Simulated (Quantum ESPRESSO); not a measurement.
System: ZrSeS (space group P3m1).

Calculation (Quantum ESPRESSO 7.5): plane-wave DFT, no spin polarisation; energies at scaled volumes of the given cell, shape and fractions fixed, counted from the fit's minimum, third-order Birch-Murnaghan fit. All runs: no spin polarisation.

occupations Fermi–Dirac; smearing width 0.05 eV.

Settings that differ: LDA: density cutoff 4900 eV, wave cutoff 612 eV, k mesh 8×8×5, potentials GBRV-1.5-LDA; PBEsol: density cutoff 4900 eV, wave cutoff 612 eV, k mesh 8×8×5, potentials GBRV-1.5-PBEsol; r2SCAN: density cutoff 3810 eV, wave cutoff 952 eV, k mesh 7×7×4, potentials SG15-PBE-1.2.

What does the calculation give for the energy against volume, with one curve for each functional? The cases: LDA; PBEsol; r2SCAN.

The fitted equilibrium volumes, smallest first, are LDA 23.996, PBEsol 24.546, r2SCAN 25.350 Å³/atom. The fitted bulk moduli, smallest first, are r2SCAN 85.5, PBEsol 86.2, LDA 91.7 GPa.

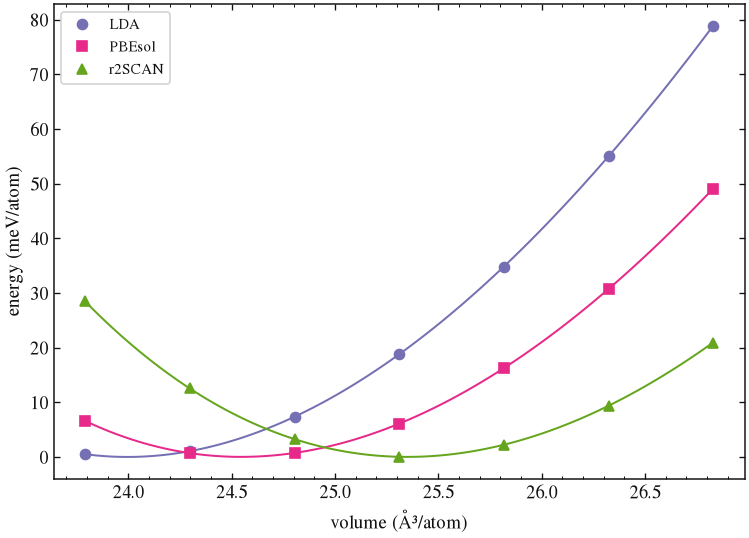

Note: potentials made for another functional (r2SCAN); the atomic fractions, and in a volume scan the shape, are frozen while scaling, which makes layered, chain and framework solids too stiff.

Time and hardware: 24 timed runs behind this (inputs of 3 atoms) needed 25 s to 37 min of wall time each (median 27 s), on 2 MPI ranks of Arm Neoverse V2. For example: LDA single point (7 runs), 25 to 28 s each; r2SCAN equation of state, 37 min. The times give a sense of scale, and aren't a controlled comparison. The hosts were shared with other jobs.
